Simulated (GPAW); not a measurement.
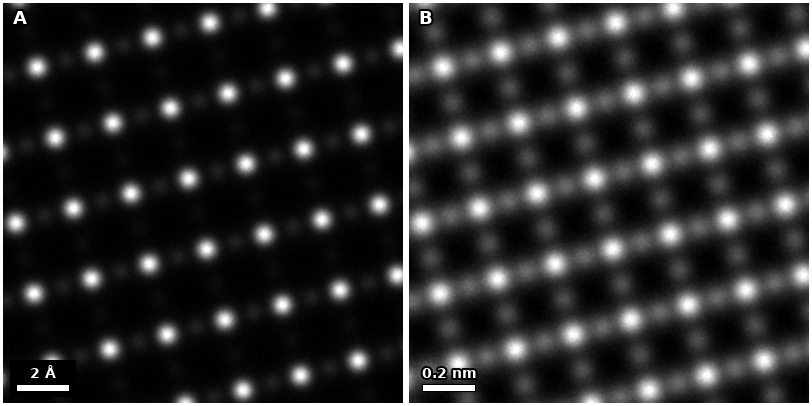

Two simulated images of the same area of TiPbO3 (Pm-3m, No. 221) along [211], with a probe of 0.57 Å. One is incoherent Z contrast (Z^1.7 per atom), the other the projected potential of neutral atoms blurred by the probe (iDPC-like, thin sample). Brightness is counted from the darkest point of the image. Shot noise was added. Structure: a cell listed in the Materials Project, as set up for an electronic-structure calculation.

### Which panel is which, and how can one tell?

A is the Z-contrast image and B the potential image. The columns of 2 O per repeat reach about 4 % of the brightest peak (1 Pb + 1 O) in A but about 30 % in B, mainly since the potential grows much more slowly with atomic number. The O columns show clearly in B alone.

Time and hardware: the PBE single point behind this (5 atoms in its input) took 57 s of wall time on one thread of Arm Neoverse V1. The host was shared with other jobs.
